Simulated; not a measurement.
# Run report: MnSi15C16, single-point calculation (part 2 of 2)

Continued. System: MnSi15C16 (defect cell, 32 atoms in the cell). Method: DFT, PBE, plane waves, PAW, spin-polarised; cutoff 420 eV, 2×2×2 k-mesh, Gaussian smearing of 0.01 eV, collinear spins. The structure derives from a Materials Project entry. Some settings of this run were made unusual or wrong on purpose.

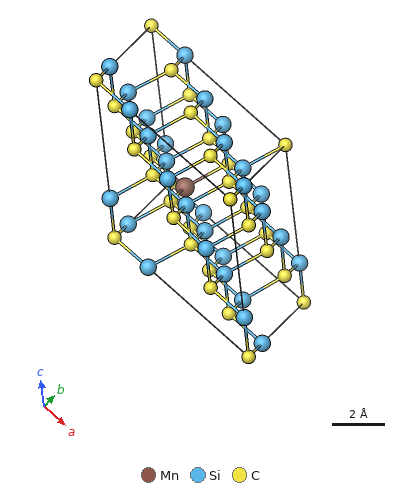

Fig. 1: The input geometry (ball-and-stick view of the cell of the calculation, seen slightly off an axis).

**Output, continued**
```
--- Forces (eV/Å), atoms counted from 1 ---
  atom   1  Mn     0.00000000    -0.00000000     0.00000000
  atom   2  Si     0.02477145     0.02477145     0.00306079
  atom   3  Si    -0.02477145    -0.00306079     0.02477145
  atom   4  Si     0.00306079     0.02477145     0.02477145
  atom   5  Si    -0.02477145     0.00306079    -0.02477145
  atom   6  Si    -0.00000000    -0.00000000     0.00000000
  atom   7  Si    -0.02477145    -0.02477145     0.00306079
  atom   8  Si     0.02477145    -0.00306079    -0.02477145
  atom   9  Si    -0.00000000    -0.00000000     0.00000000
  atom  10  Si     0.02477145    -0.02477145    -0.00306079
  atom  11  Si    -0.00000000    -0.00000000     0.00000000
  atom  12  Si    -0.02477145     0.02477145    -0.00306079
  atom  13  Si    -0.00306079     0.02477145    -0.02477145
  atom  14  Si    -0.00306079    -0.02477145     0.02477145
  atom  15  Si     0.02477145     0.00306079     0.02477145
  atom  16  Si     0.00306079    -0.02477145    -0.02477145
  atom  17  C      0.01073953    -0.01073953    -0.01073953
  atom  18  C      0.00533096    -0.00673417     0.00533096
  atom  19  C      0.00533096     0.00673417    -0.00533096
  atom  20  C     -0.00673417    -0.00533096    -0.00533096
  atom  21  C      0.00673417     0.00533096    -0.00533096
  atom  22  C     -0.00533096     0.00533096     0.00673417
  atom  23  C      0.00673417    -0.00533096     0.00533096
  atom  24  C     -0.01073953    -0.01073953     0.01073953
  atom  25  C     -0.00533096     0.00673417     0.00533096
  atom  26  C     -0.01073953     0.01073953    -0.01073953
  atom  27  C     -0.00673417     0.00533096     0.00533096
  atom  28  C      0.00533096    -0.00533096     0.00673417
  atom  29  C     -0.00533096    -0.00673417    -0.00533096
  atom  30  C     -0.00533096    -0.00533096    -0.00673417
  atom  31  C      0.00533096     0.00533096    -0.00673417
  atom  32  C      0.01073953     0.01073953     0.01073953
  max |Σ_I F_I| component: 1.80e-16 eV/Å
--- Band table (eV; the first three rows and the last of 6) ---
  k-point 0 ↑: bands = ["-70.7230", "-39.4699", "-39.4699", "-39.4699", "-5.7226", "-2.8692", "-2.8692", "-2.8692", "-2.8425", "-2.8425", "-2.8425", "-2.8422", "-2.8422", "-2.7089", "-2.7089", "-2.7089", "-1.7587", "-0.7999", "-0.7999", "-0.7999", "1.6706", "1.6706", "2.2066", "3.3936", "3.3936", "3.3936", "3.5243", "3.5243", "3.5243", "3.5426", "3.5426", "3.7796", "3.7796", "3.7796", "4.3119", "4.9718", "4.9718", "5.0425", "5.0425", "5.0425", "5.1463", "5.1463", "5.1463", "5.5585", "5.5585", "5.5585", "6.3046", "6.3046", "6.3046", "6.6047", "6.6047", "6.6047", "6.8725", "7.4289", "7.4289", "7.4773", "7.4773", "7.4773", "8.2258", "8.2258", "8.2258", "8.2757", "8.3036", "8.3036", "8.3036", "9.1554", "9.1554", "9.1554", "9.1610", "9.1610", "10.6439", "10.6439", "10.6439", "11.7509", "11.7509", "11.7509", "13.9999", "13.9999", "14.0548", "14.9432", "14.9432", "14.9432", "14.9711", "14.9711", "14.9711", "15.3973", "15.4834", "15.4834", "15.5394", "15.5394", "15.5394", "16.3284", "16.9144", "16.9144", "16.9144", "18.0711", "18.0711", "18.1203", "18.1203", "18.1203", "18.1822", "18.1908", "18.1908", "18.1908", "18.3574", "18.3574", "18.3932", "18.3932", "18.3932"]
  k-point 1 ↑: bands = ["-70.7230", "-39.4699", "-39.4699", "-39.4699", "-5.0151", "-4.8561", "-3.5524", "-3.5039", "-3.4744", "-3.2035", "-2.1377", "-2.1117", "-2.0134", "-1.9410", "-1.6729", "-1.6336", "-1.6036", "-1.2871", "-0.8525", "-0.7265", "1.6804", "1.6863", "1.8957", "1.9176", "2.2074", "2.7275", "3.1982", "3.2393", "3.2882", "3.3734", "3.4281", "3.4741", "3.7219", "4.0283", "4.1792", "4.6267", "5.5534", "5.5918", "5.5994", "5.6530", "5.6732", "5.7310", "6.1185", "6.1552", "6.2328", "6.3109", "6.3137", "6.5265", "6.5498", "6.7925", "6.8910", "6.9264", "6.9906", "7.0848", "7.2531", "7.3370", "7.4863", "7.5538", "7.5794", "7.7875", "7.9191", "7.9207", "7.9366", "7.9590", "8.1727", "8.3586", "8.5529", "8.7242", "8.9208", "9.4478", "10.5847", "10.7142", "11.0017", "12.5761", "13.1419", "13.2212", "13.4573", "13.4669", "13.5865", "14.7499", "14.7732", "14.7866", "14.8067", "14.9135", "15.2446", "15.2508", "15.6332", "15.8703", "16.0549", "16.2336", "16.2564", "16.4807", "16.5920", "16.6534", "16.7070", "16.7896", "16.8019", "16.9649", "17.0354", "17.0410", "17.1305", "17.1413", "17.1971", "17.3225", "17.5065", "18.1720", "18.2045", "18.2051", "18.2073"]
  k-point 2 ↑: bands = ["-70.7230", "-39.4699", "-39.4699", "-39.4699", "-4.2489", "-4.2489", "-4.2190", "-4.2190", "-4.2190", "-3.6769", "-2.2848", "-2.2848", "-2.2848", "-1.9632", "-0.6553", "-0.6553", "-0.6553", "-0.5550", "-0.5550", "-0.5550", "1.1329", "1.1329", "1.1329", "1.2076", "2.4311", "2.4311", "2.4436", "2.4436", "2.4436", "4.3581", "4.3581", "4.5238", "4.5362", "4.5933", "4.5933", "4.5933", "4.7914", "4.7914", "4.7914", "5.2406", "5.2406", "5.2406", "5.7838", "5.7838", "5.7838", "5.9778", "5.9778", "6.9673", "6.9673", "6.9673", "7.0463", "7.5162", "7.5162", "7.5162", "7.5664", "7.5664", "7.5664", "7.8249", "7.8249", "7.8862", "7.8862", "7.8862", "8.1807", "8.1807", "8.1807", "8.4072", "8.4072", "8.4072", "9.0111", "9.0111", "10.9498", "10.9498", "10.9498", "13.4909", "13.4909", "13.6026", "13.8759", "13.8759", "13.8759", "14.6965", "14.6965", "14.6965", "14.7487", "14.7487", "14.7487", "15.1766", "15.4151", "15.4151", "15.4151", "15.8521", "15.8521", "15.8521", "16.0307", "16.0307", "16.6347", "16.6347", "16.6347", "16.8961", "17.1648", "17.1648", "17.1918", "17.1918", "17.1918", "18.7500", "18.7500", "18.7500", "18.8783", "18.8783", "18.8794"]
  k-point 2 ↓: bands = ["-67.9170", "-36.7299", "-36.7299", "-36.7299", "-4.2363", "-4.2363", "-4.1990", "-4.1990", "-4.1990", "-3.6428", "-2.2725", "-2.2725", "-2.2725", "-1.9415", "-0.6528", "-0.6528", "-0.6528", "-0.5436", "-0.5436", "-0.5436", "1.1672", "1.1672", "1.1672", "1.2362", "2.4604", "2.4604", "2.4682", "2.4682", "2.4682", "4.5157", "4.5157", "4.5431", "4.5846", "4.6177", "4.6177", "4.6177", "4.8258", "4.8258", "4.8258", "5.3074", "5.3074", "5.3074", "5.9985", "5.9985", "5.9985", "6.0647", "6.0647", "7.1726", "7.2243", "7.2243", "7.2243", "7.5287", "7.5287", "7.5287", "7.5726", "7.5726", "7.5726", "7.9286", "7.9286", "7.9286", "8.2934", "8.2934", "8.4128", "8.4128", "8.4128", "8.4285", "8.4285", "8.4285", "11.3487", "11.3487", "11.9348", "11.9348", "11.9348", "13.5553", "13.5553", "13.6368", "13.9379", "13.9379", "13.9379", "14.7394", "14.7394", "14.7395", "14.7874", "14.7874", "14.7874", "15.1976", "15.5594", "15.5594", "15.5594", "15.9775", "15.9775", "15.9775", "16.0780", "16.0780", "16.6745", "16.6745", "16.6745", "16.9821", "17.2671", "17.2671", "17.2671", "17.3107", "17.3107", "18.7748", "18.7748", "18.7748", "18.8882", "18.8882", "18.9134"]
```

**Outcome**

- outcome: converged
- electrons treated: 139
- free energy: −17454.6692 eV
- Fermi energy: 10.647 eV
- gap on the k-point mesh: none (metallic)
- net moment of the cell: 3.00 μB
- integrated absolute moment: 3.42 μB
- largest force (length of the vector): 0.035 eV/Å
- wall time: 14 s (CPU time 50 s)
- peak memory: 1.1 GiB

The input was spoiled on purpose: a spin that needn't suit the system (`magnetization`). The run converged; whether the setting changed the result can't be told without a sound run beside it.
